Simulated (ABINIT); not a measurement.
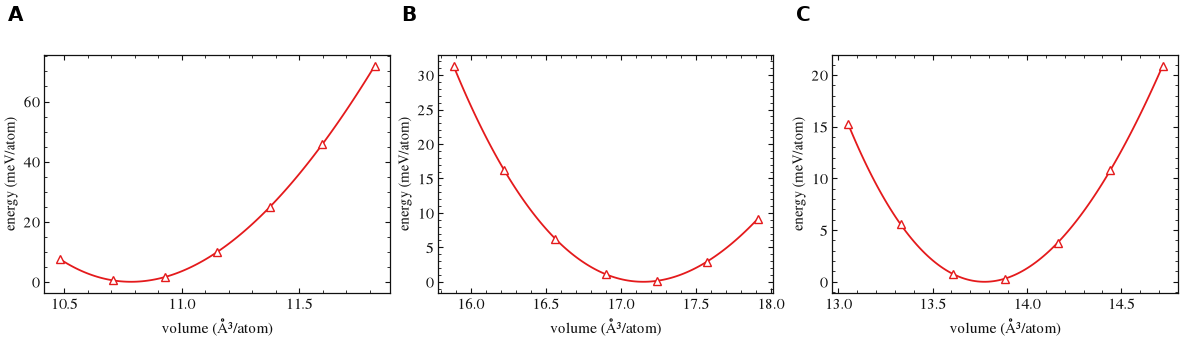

Each panel shows the energy against volume for one of these solids: CaO, Fm-3m (No. 225); HfO₂, Fm-3m (No. 225); SrO, Fm-3m (No. 225).

Calculation (ABINIT 10.8.3): plane-wave DFT, no spin polarisation; energies at scaled volumes of the given cell, shape and fractions fixed, counted from the fit's minimum, third-order Birch-Murnaghan fit. Level: r2SCAN.

Match the panels to the solids.

A is HfO₂ (energy from 0.48 meV/atom to 71.79 meV/atom, V0 10.79 Å³/atom, B0 270 GPa); B is SrO (energy from 0.15 meV/atom to 31.30 meV/atom, V0 17.15 Å³/atom, B0 93.5 GPa); C is CaO (energy from 0.29 meV/atom to 20.85 meV/atom, V0 13.78 Å³/atom, B0 117 GPa).

For CaO, limits of the calculation: pressures at fixed basis lie under the slope of the energies.

For HfO₂, limits of the calculation: coarse k mesh; pressures at fixed basis lie under the slope of the energies.

For SrO, limits of the calculation: pressures at fixed basis lie under the slope of the energies.

Timing: 3 timed runs behind this (r2SCAN equation of state; inputs of 2 to 3 atoms) took 74 s to 9.1 min of wall time each, on 4 MPI ranks of Arm Neoverse N1 or Arm Neoverse V2. Launch command: `mpirun --bind-to none -np 4 abinit run.abi > log 2>&1`. The hosts were shared with other jobs.
